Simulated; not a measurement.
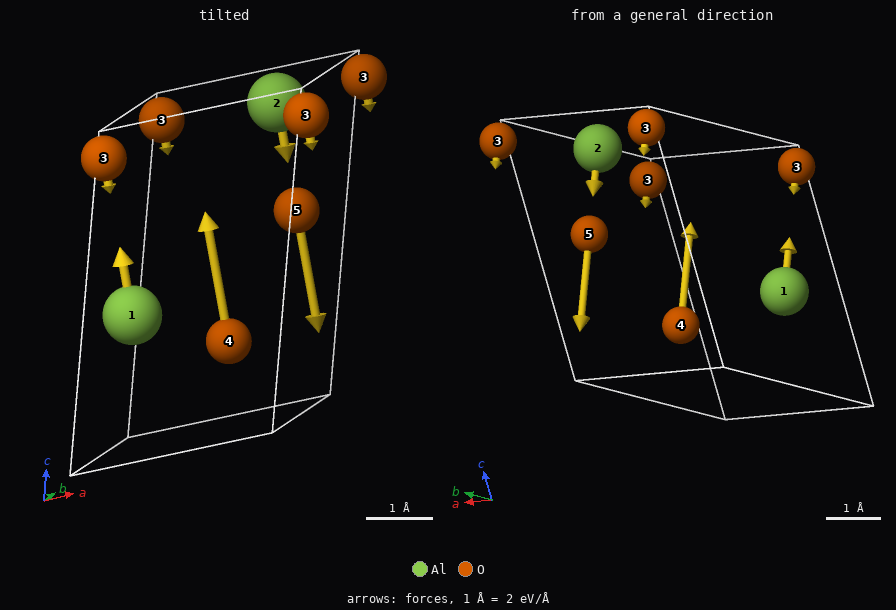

Spheres-only representation of a periodic structure, projected slightly off an axis and from a general direction. The cell (the run's own, in a reduced setting) is outlined; an atom on or near a face, edge or corner is repeated at each equivalent position. The arrows are the computed forces on the atoms.

System: Al2O3. The numbers come from DFT r2SCAN, scalar-relativistic, plane waves, PAW, using a 500 eV plane-wave basis, k-points about 0.19 Å⁻¹ apart, Gaussian smearing of 0.05 eV, no spin polarisation.

Is the structure at rest?

No. The atoms still feel forces of up to about 3.4 eV/Å, far above a usual threshold of 0.01 to 0.03 eV/Å.

The cell started as a structure listed in the Materials Project. The cell was then strained or its atoms displaced on purpose. The program was used for an electronic-structure calculation on it.

A run of the r2SCAN single point behind this (5 atoms in its input) needed 34 s (wall time) on one thread of Arm Neoverse V2, with a peak memory of 0.54 GiB. The host was shared with other jobs. The program was a development build.
